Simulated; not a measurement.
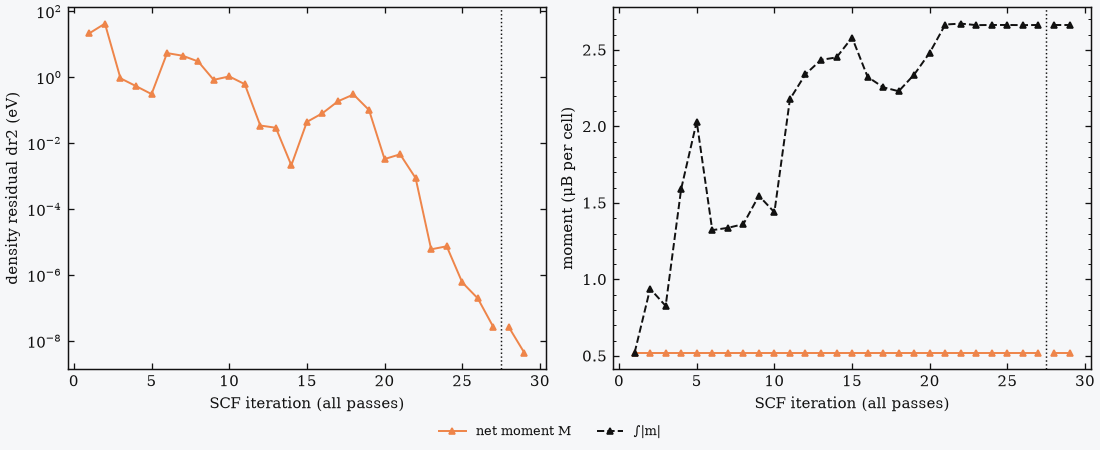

Figure. SCF iterations of a calculation: density residual dr2, magnetic moments. PrZn (Pm-3m, 2 atoms in the cell); DFT, PBE+U, PAW, plane waves, scalar-relativistic; cutoff 420 eV, 8×8×8 k-mesh, Gaussian smearing of 0.1 eV, collinear spins, U = 6.9 eV on Pr f. Setting under test: total moment fixed at 0.52 muB. The dotted line parts a first SCF on fewer bands from the closing SCF on all bands, which starts from the first one's density. dr2 is the charge part; the magnetisation has a residual of its own.

The run converged; it took 29 iterations in all. There are 2 passes, of 27 and 2 iterations. In pass 1 (steps counted along the axis), the residual falls unevenly and jumps up by a factor of two or more 3 times on the way down, most sharply at step 15 (by a factor of about 20). The state reached needn't be the lowest one. The residual starts near 20 and ends near 4 × 10⁻⁹ eV. The net moment stays at 0.52 μB per cell. ∫|m| ends at 2.7 μB.

Run time: the run behind this (2 atoms in its input) took 7.5 s of wall time on 2 threads (processor not recorded). The program was a development build.
